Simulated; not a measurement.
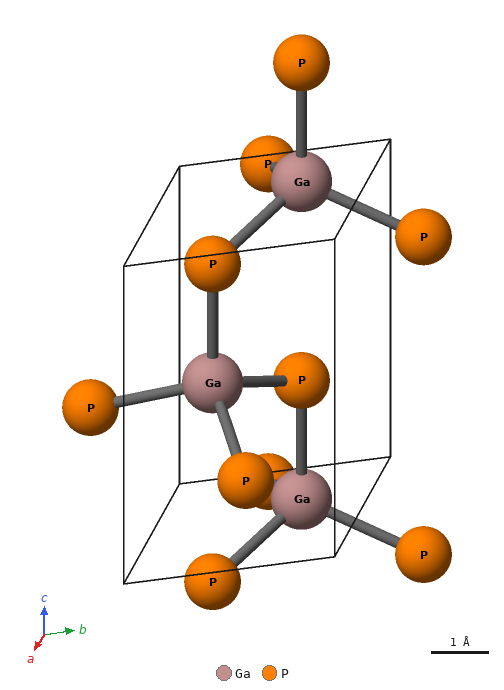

Figure: ball-and-stick view from a general direction. The wireframe shows the conventional unit cell. A few atoms beyond the faces are included.

GaP, space group P6_3mc (No. 186), a = 3.84 Å, b = 3.84 Å, c = 6.34 Å, α = 90.00°, β = 90.00°, γ = 120.00°.

Results below were computed with DFT r2SCAN, scalar-relativistic, plane waves, PAW; the settings were wavefunction cutoff 500 eV, a 12×12×4 k-point mesh, Gaussian smearing of 0.02 eV, no spin polarisation.

**Does it come out as a metal, or with a gap?**

A semiconductor at this level, with a gap of 1.74 eV on the k-mesh (the true edges may lie between mesh points, so the gap can be somewhat smaller).

Origin of the cell: a structure listed in the Materials Project. The geometry was optimised with the program, DFT r2SCAN, scalar-relativistic, plane waves, PAW.

Cost: a run of the r2SCAN cell relaxation behind this (4 atoms in its input) took 32 s of wall time on one thread of Intel Xeon 6975P-C (Granite Rapids), with a peak memory of 0.61 GiB. The host was shared, so the time is rough. The program was a development build.
